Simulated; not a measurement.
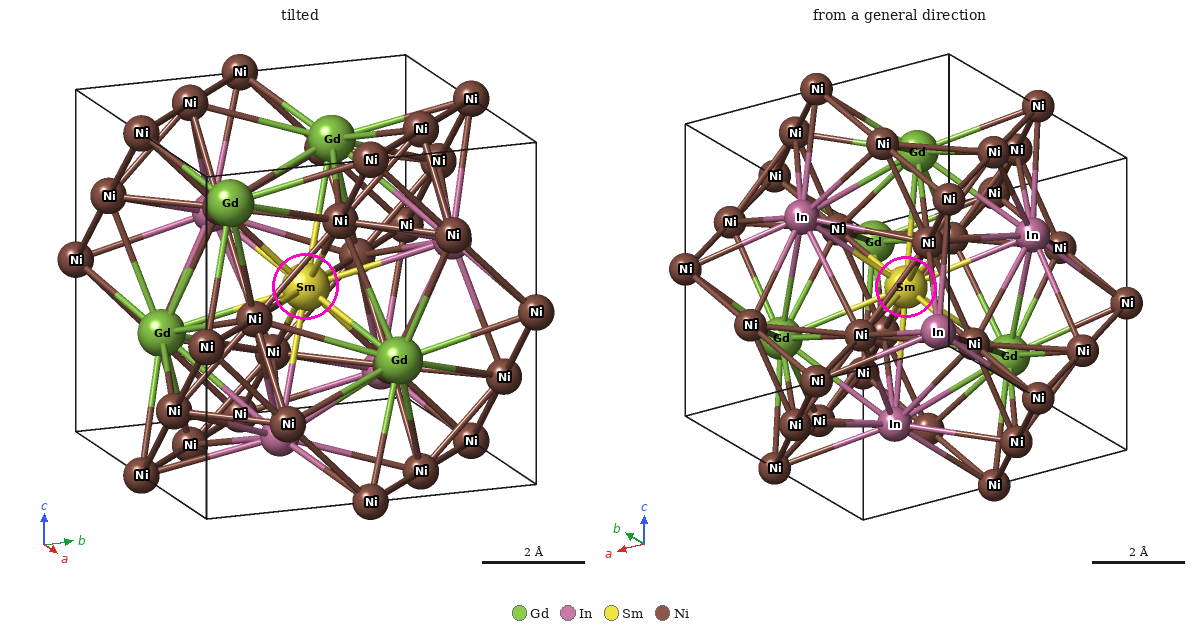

Ball-and-stick drawing of the structure, looking slightly off an axis and from a general direction. The wireframe shows the supercell. The host is GdInNi₄, in a cell of 24 sites, and the cell is neutral. A ring marks the defect's site.

Q: Spot the defect.

A: Samarium on a nickel site (a substitutional impurity). It is bonded to six Ni, three Gd and three In (about 2.5 Å to Ni, 3.0 Å to Gd, 3.0 Å to In).

The atoms were relaxed in the host's cell with DFT PBEsol, scalar-relativistic, plane waves, PAW.

Run time: the PBEsol relaxation behind this (24 atoms in its input) needed 93 s of wall time on 8 threads of AMD EPYC 9R45 (Zen 5), with a peak memory of 4 GiB. The machine was shared with other jobs. The program was a development build.
